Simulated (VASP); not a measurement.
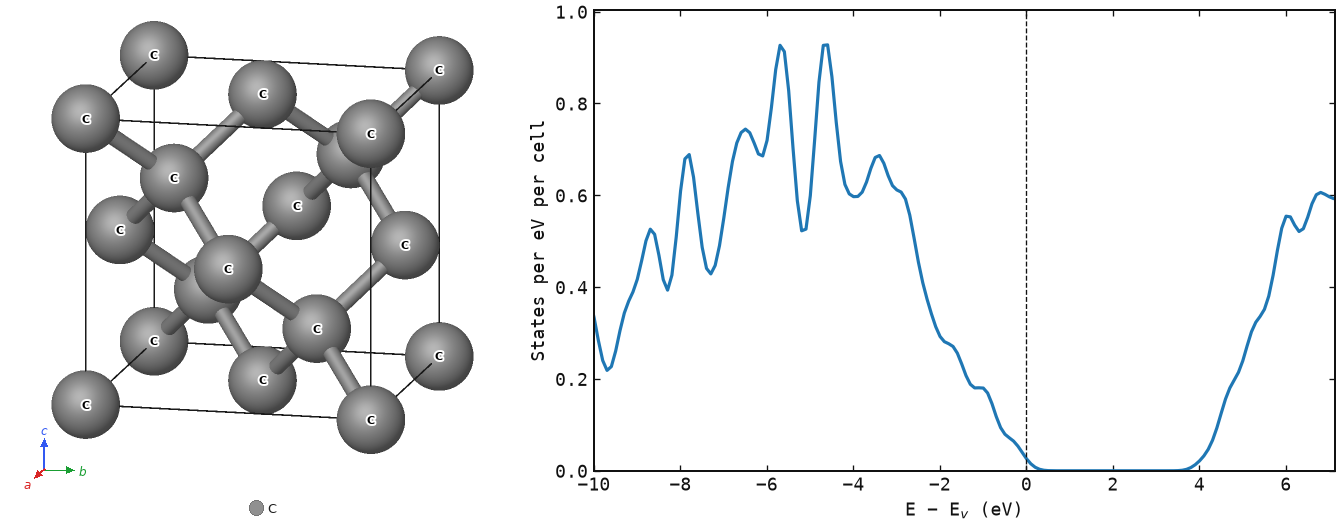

Density of states, beside the structure. Energies are counted from the top of the valence band. The DOS curve is built from the levels of the k mesh with Gaussians 0.55 eV wide, which also blur the band edges; ripples of that width can come from the mesh.

Input of the run:

INCAR:
```
ALGO     = Normal         # electronic algorithm
EDIFF    = 1E-6           # SCF threshold, eV
ENCUT    = 520            # plane-wave cutoff, eV
GGA      = PE             # functional
ISIF     = 2              # what is computed and relaxed
ISMEAR   = 0              # smearing method
LASPH    = True           # aspherical terms in the spheres
LCHARG   = False          # write CHGCAR
LREAL    = False          # projectors in reciprocal space
LWAVE    = False          # write WAVECAR
NBANDS   = 11             # bands
NELM     = 60             # most SCF steps
PREC     = Accurate       # precision mode
SIGMA    = 0.02           # smearing width, eV
```

KPOINTS:
```
k-points
0
Gamma
  12 12 12
```

POSCAR:
```
C                                       
1.0
    0.0000000000      1.7858031310      1.7858031310
    1.7858031310      0.0000000000      1.7858031310
    1.7858031310      1.7858031310     -0.0000000000
  C             
     2
Direct
     0.7500000000000000    0.7500000000000000    0.7500000000000000
     0.5000000000000000    0.5000000000000000    0.5000000000000000
```

KPOINTS_OPT:
```
path GXWKGLUWLK,UX
10
line-mode
reciprocal
 0.0000000000  0.0000000000  0.0000000000  G
 0.5000000000  0.0000000000  0.5000000000  X

 0.5000000000  0.0000000000  0.5000000000  X
 0.5000000000  0.2500000000  0.7500000000  W

 0.5000000000  0.2500000000  0.7500000000  W
 0.3750000000  0.3750000000  0.7500000000  K

 0.3750000000  0.3750000000  0.7500000000  K
 0.0000000000  0.0000000000  0.0000000000  G

 0.0000000000  0.0000000000  0.0000000000  G
 0.5000000000  0.5000000000  0.5000000000  L

 0.5000000000  0.5000000000  0.5000000000  L
 0.6250000000  0.2500000000  0.6250000000  U

 0.6250000000  0.2500000000  0.6250000000  U
 0.5000000000  0.2500000000  0.7500000000  W

 0.5000000000  0.2500000000  0.7500000000  W
 0.5000000000  0.5000000000  0.5000000000  L

 0.5000000000  0.5000000000  0.5000000000  L
 0.3750000000  0.3750000000  0.7500000000  K

 0.6250000000  0.2500000000  0.6250000000  U
 0.5000000000  0.0000000000  0.5000000000  X
```

System: diamond-type C, space group Fd-3m (No. 227), 2 atoms in the primitive cell.

Method: PBE, VASP PAW PBE potentials, release 64 (C), no spin polarisation, no spin-orbit coupling, 12×12×12 k mesh, 520 eV cutoff, Gaussian smearing of 0.02 eV (VASP 6.6.1).

> Is there a gap at the Fermi level, and how wide?

There is a gap; over the k points computed it is 4.14 eV (indirect; the smallest direct gap on the k mesh is 5.58 eV).

LDA, GGA and most meta-GGA functionals understate gaps. At ambient pressure diamond is metastable; the stable form of carbon is graphite. The cell was derived from a database entry in an earlier step, so it needn't be the measured one.

Cost: the PBE band structure behind this (2 atoms in its input) needed 18 s on one MPI rank of AMD EPYC 7R43 (Zen 3). Command: `mpirun -np 1 vasp_std > vasp.out`. The host was shared, so the time is rough.
